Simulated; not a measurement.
```xyz
3
Lattice="4.3212 0.0000 0.0000 -2.1606 3.7423 0.0000 0.0000 0.0000 5.9520" Properties=species:S:1:pos:R:3 pbc="T T T"
Te    1.2255    0.0000    0.9920
Te   -0.6128    1.0613    4.9600
Te    1.5478    2.6809    2.9760
```

Space group P3₂21.

Computed with DFT PBEsol, scalar-relativistic, plane waves, PAW.

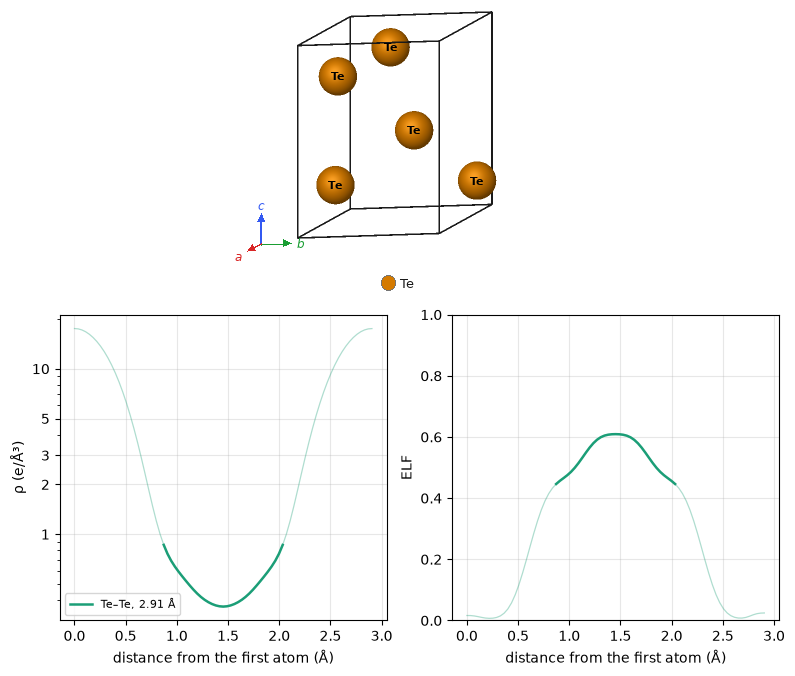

Te. Valence pseudo-density and electron localisation function along straight lines between neighbouring atoms. Thin, pale parts lie inside the atomic spheres. The structure is drawn too.

The density is the valence pseudo-density of a PAW calculation; it isn't the true density close to the nuclei.

What can be read from the curves?

Te–Te (2.91 Å): ρ at the midpoint is about 0.37 e/Å³; the ELF peaks at about 0.60 between the atoms.

The PBEsol cell relaxation behind this (3 atoms in its input) took 71 s of wall time on one thread of Intel Xeon Platinum 8488C (Sapphire Rapids). The host was shared with other jobs. The program was a development build.
